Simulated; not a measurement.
System: CoSi.

```
Co Si
1.0
     4.52504    0.00000    0.00000
     0.00000    4.52504    0.00000
     0.00000    0.00000    4.52504
Co Si
4 4
Direct
  0.86000 0.64000 0.36000
  0.64000 0.36000 0.86000
  0.36000 0.86000 0.64000
  0.14000 0.14000 0.14000
  0.15700 0.34300 0.65700
  0.34300 0.65700 0.15700
  0.65700 0.15700 0.34300
  0.84300 0.84300 0.84300
```

Space group P2₁3; computed pressure about −18 GPa in this cell; the program warned that a starting moment wasn't kept; spin-polarised, but the moments vanished.

Computed with an electronic-structure code, Kohn-Sham DFT of a periodic cell, PBE with D4, built-in PAW.

### What will maps of the valence pseudo-density and electron localisation function show?

Co–Si (2.37 Å): ρ is about 0.44 e/Å³ halfway; the ELF peaks at about 0.70 in the valence shell of Si, 0.9 Å from its nucleus, and is about 0.50 at the midpoint.
Co–Si (2.51 Å): ρ is about 0.36 e/Å³ halfway; the ELF peaks at about 0.70 in the valence shell of Si, 0.9 Å from its nucleus, and is about 0.45 at the midpoint.

### Does the calculation make it a metal, or give it a gap?

It has no gap at the Fermi level in this calculation.

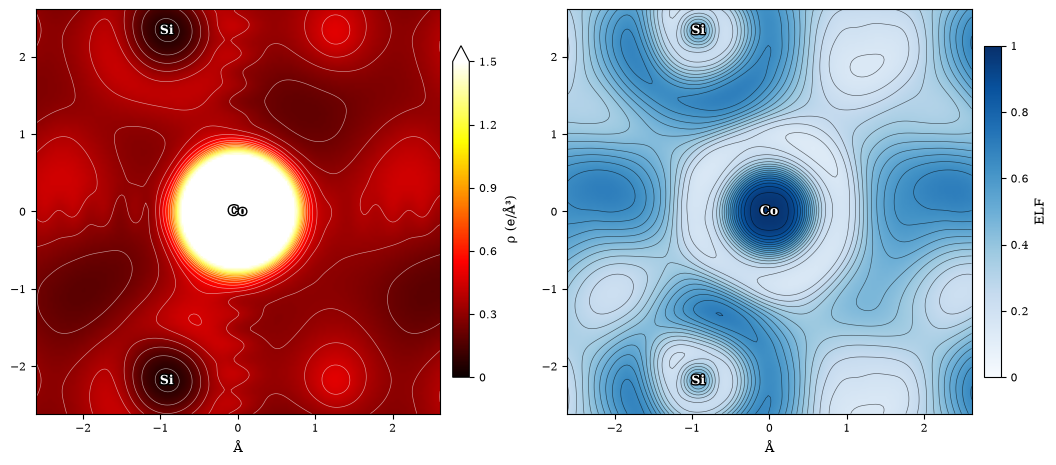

Computed valence pseudo-density and electron localisation function on the (100) plane of the conventional cell, in this order. Atoms just off the plane (Si, 0.9 Å away) can leave unmarked features too.

Time and hardware: the PBE+D4 single point behind this (8 atoms in its input) took 22 s on 2 threads of Arm Neoverse V2, with a peak memory of 0.48 GiB. Launch command: `dft run input.yaml --threads 2 --pin off --max-ram 5120MiB --backend cpu --events-out ev --progress --plain --runs-dir out`. The host was shared, so the time is rough. The program was a development build.
